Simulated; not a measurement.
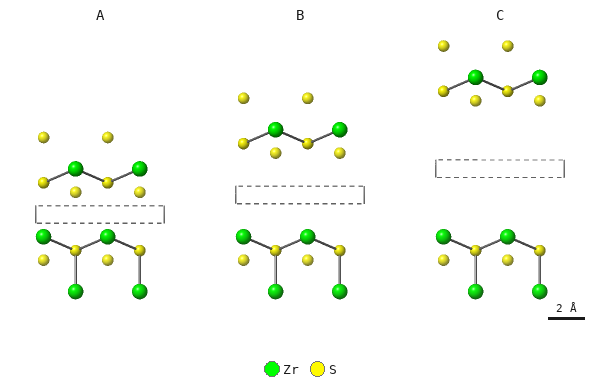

Frames of a one-coordinate scan of crystalline ZrS$_{2}$ (P-3m1). Style: ball-and-stick. Shown: the layers on both sides of the dashed plane, from the side, nearly along that plane.

All numbers below come from DFT PBE+D3(BJ), scalar-relativistic, plane waves, PAW. Set-up: plane-wave cutoff 420 eV; k-point mesh 7 × 5 × 2; occupations gaussian; smearing width 0.05 eV; no spin polarisation. Energies (free energies at the smearing named) are counted from the cell as listed in its source, which wasn't relaxed.

Which coordinate changes from frame to frame?

Answer. The crystal is pulled apart rigidly along the normal of the (1 0 0) plane of the conventional cell, at a cut between a plane of Zr below and one of S above, 1.05 Å apart. In the frames the opening is 0.75 Å (A), 3.00 Å (B), 6.00 Å (C). One cut stands in each cell, which starts 12.6 Å high; nothing is relaxed, and the dashed outline marks the cut. Their energies are 1.40 J/m², 5.21 J/m², 5.78 J/m².

Time and hardware: 12 of the runs behind this (PBE+D3(BJ) single point; inputs of 12 atoms) needed 6.3 to 24 s of wall time each (median 12 s), on 2 threads of Intel Xeon 6975P-C (Granite Rapids). The hosts were shared, and the program was a development build.
